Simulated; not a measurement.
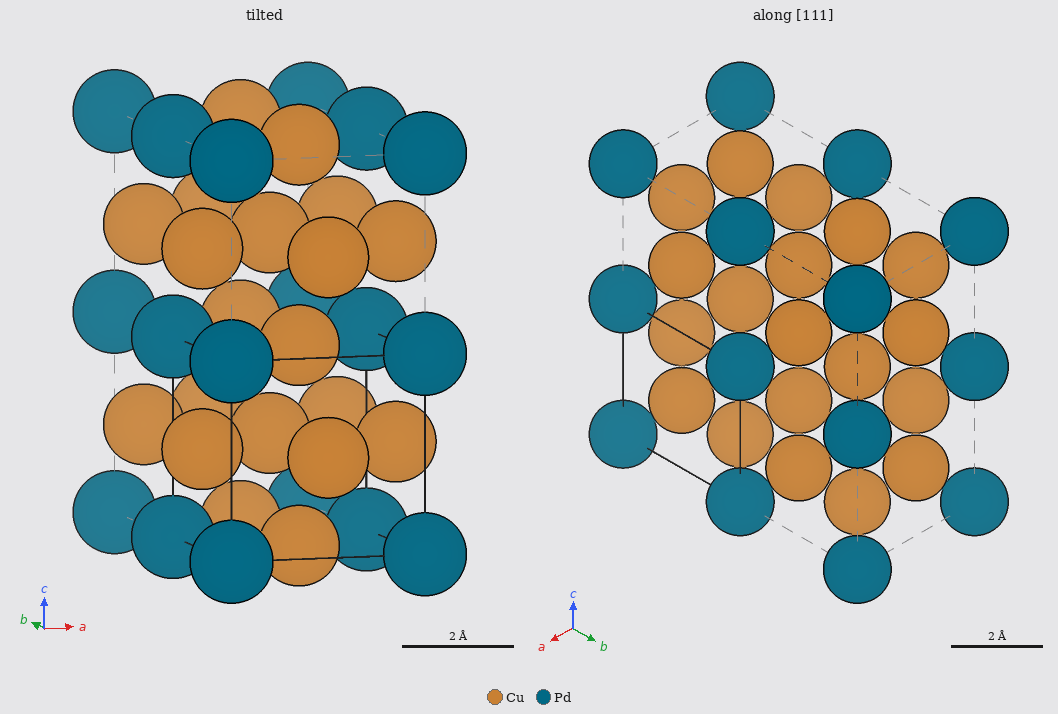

The crystal in a spheres-only representation, seen slightly off an axis and along [111]. The structure is repeated 1×2×2 times; solid lines mark one conventional unit cell. Cell: a = 3.673 Å, b = 3.673 Å, c = 3.673 Å, α = 90.00°, β = 90.00°, γ = 90.00°.

- Chemical formula Cu₃Pd.
- Space group Pm-3m (No. 221), lattice primitive cubic.
- It belongs to the family called Cu₃Au (L1₂) type.
- Cell content: 3 Cu, 1 Pd, that is 1 formula unit.
- Each Cu is bonded to eight Cu and four Pd in a cuboctahedral arrangement (about 2.6 Å to Cu, 2.6 Å to Pd). Around each Pd lie twelve Cu in a cuboctahedral arrangement at about 2.6 Å.

The structure comes from a structure as deposited in the Crystallography Open Database. Earlier steps of the study may have refined or changed the cell and positions. It went into a calculation with the program.

Run time: the r2SCAN single point behind this (4 atoms in its input) took 3.1 min of wall time on one thread of Intel Xeon at 2.5 GHz (Skylake/Cascade Lake), with a peak memory of 0.69 GiB. The host was shared with other jobs. The program was a development build.
